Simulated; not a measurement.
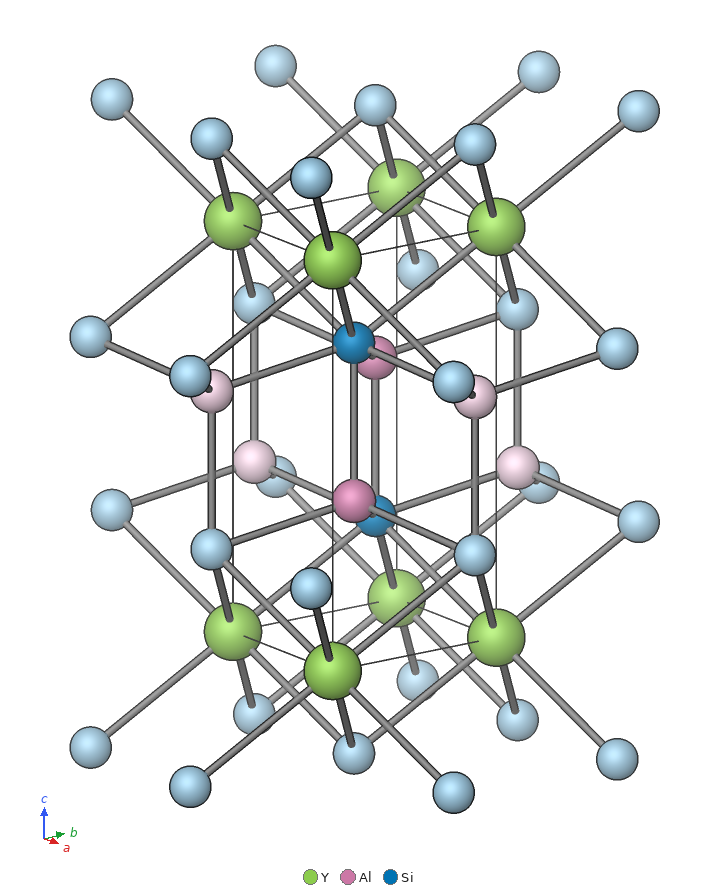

Ball-and-stick drawing of the structure, looking slightly off an axis. The frame is the conventional unit cell; atoms at its boundary are shown with their periodic copies. Periodic images bonded to atoms of the box are shown as well, in fainter colours.

YAl2Si2, CaAl₂Si₂ type, space group P-3m1 (No. 164), a = 4.205 Å, b = 4.205 Å, c = 6.578 Å, α = 90.00°, β = 90.00°, γ = 120.00°. The structure comes from a structure as deposited in the Crystallography Open Database. Earlier steps of the study may have refined or changed the cell and positions. The program was used for an electronic-structure calculation on it.

This one geometry was computed with an electronic-structure code (DFT, plane waves, PAW) at four levels of theory: r2SCAN, PBE, PBE with spin-orbit coupling and LDA.

Q: Which level gives the highest pressure at this volume, and what does that say about its equilibrium volume?

A: Highest: PBE (0.0 GPa) and PBE with spin-orbit coupling (0.0 GPa), which points to the largest equilibrium volume. Lowest, with the smallest volume: LDA (-3.9 GPa). Levels within 0.5 GPa of each other can't be told apart.

Q: How does the band gap change with the level of theory?

A: All levels give a metal.

Q: Collect the results in a table.

A:
| level | cutoff (eV) | k-mesh of the run's cell | gap (eV) | pressure (GPa) |
| --- | --- | --- | --- | --- |
| r2SCAN | 500 | 12×12×6 | metal | -0.6 |
| PBE | 420 | 12×12×6 | metal | 0.0 |
| PBE with spin-orbit coupling | 420 | 12×12×6 | metal | 0.0 |
| LDA | 420 | 12×12×6 | metal | -3.9 |

Gaps are taken on the k-mesh or band path of each run.

Wall-clock times with 5 atoms in the input: LDA single point, 3.3 min; PBE single point, 3.9 min; PBE single point with spin-orbit coupling, 5 min; r2SCAN single point, 5.7 min. They ran on one thread of Intel Xeon at 2.5 GHz (Skylake/Cascade Lake). Launch command: `dft run input.yaml --threads 1 --pin off --max-ram 2560MiB --backend cpu --events-out ev --progress --plain --runs-dir out`. Each time covers all that its run computed. The hosts were shared, so the times are rough. The program was a development build.
